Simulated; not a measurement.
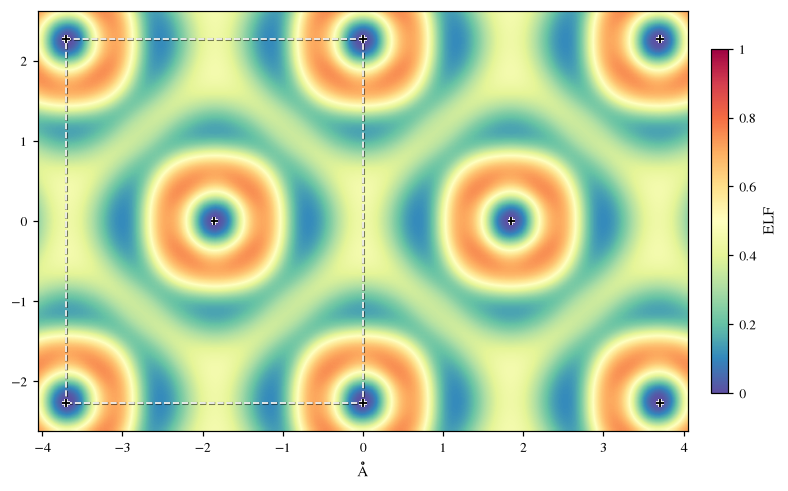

The ELF on a plane through atoms (crosses mark nuclei in the plane).

All numbers below come from an electronic-structure code, DFT PBEsol, scalar-relativistic, plane waves, PAW.

Candidates:
A. Al$_{2}$Ru, a = 3.12 Å, b = 3.12 Å, c = 8.44 Å, α = 90.00°, β = 90.00°, γ = 90.00°. Space group I4/mmm; a cell that goes back to a database of computed crystals (as listed there, or changed since), not necessarily the ambient phase; computed without spin polarisation.
B. Ta, a = 3.71 Å, b = 3.71 Å, c = 2.62 Å, α = 90.00°, β = 90.00°, γ = 90.00°. Space group I4/mmm; computed pressure about 4 GPa in this cell; computed without spin polarisation.

> Which system is this?

Candidate B: Ta on the (011) plane of the conventional cell, which holds Ta. Ta–Ta (2.93 Å): the ELF is about 0.35 at the midpoint.

Cost: of two timed runs behind this (PBEsol single point), the shorter took 13 s of wall time and the longer 21 s, on one thread of Arm Neoverse V2. The hosts were shared, so the times are rough. The program was a development build.
